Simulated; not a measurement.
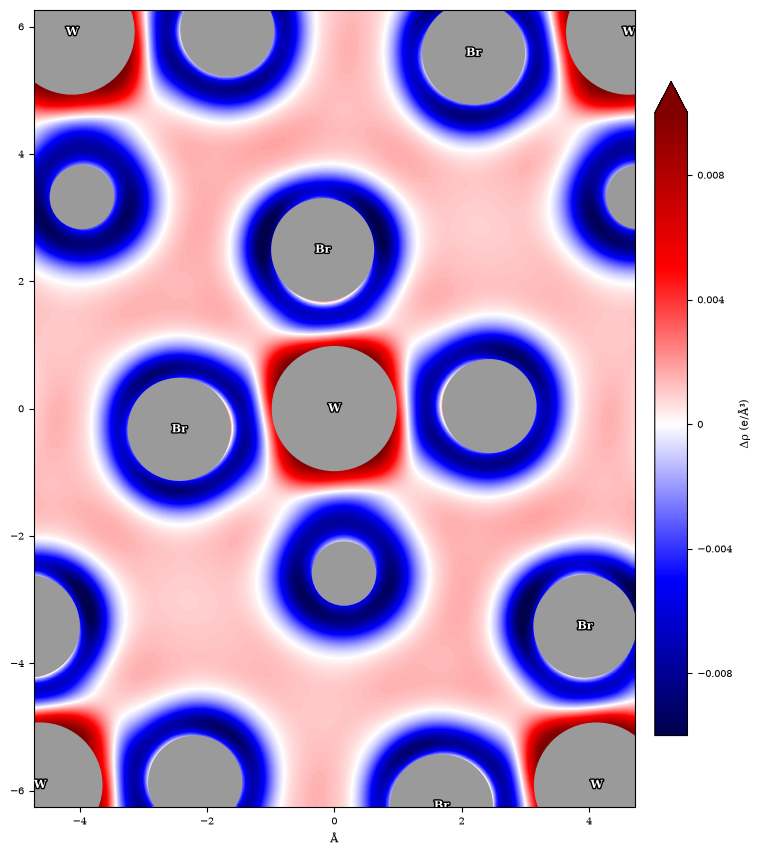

WBr4: difference of two self-consistent densities at the same geometry, ρ(LDA) − ρ(PBE), on the (11̄0) plane of the conventional cell. Grey discs cover the cores, where the PAW densities can't be compared. Cores are masked to 1.0 Å (W) and 0.8 Å (Br).

Space group C2/m; not relaxed (largest force 0.5 eV/Å); spin-polarised. Spin-orbit coupling, left out here, splits and shifts the levels of such heavy elements, by tenths of an eV up to several eV. The cell comes from a database of computed structures, not from a measurement.

Both runs: unnamed code, scalar-relativistic, plane waves and PAW, same cutoff, k-points and PAW files (made with PBE).

### What differs between the two levels of theory?

Against PBE, and outside the masked cores, the largest gain lies at the edge of the masked core of W, and the largest loss, 0.011 e/Å³, lies 1.0 Å from a bromine nucleus.
Bader charges are W +1.51 and Br −0.42 to −0.33 e with PBE and W +1.43 and Br −0.40 to −0.30 e with LDA.
At this volume the pressure is 1 GPa with PBE and −4 GPa with LDA.

Of two timed runs behind this (inputs of 10 atoms), the shorter took 3.5 min of wall time and the longer 4.2 min, on 2 threads of Arm Neoverse V2. Launch command: `dft run input.yaml --threads 2 --pin off --max-ram 4096MiB --backend cpu --events-out ev --progress --plain --runs-dir out`. The hosts were shared, so the times are rough. The program was a development build.
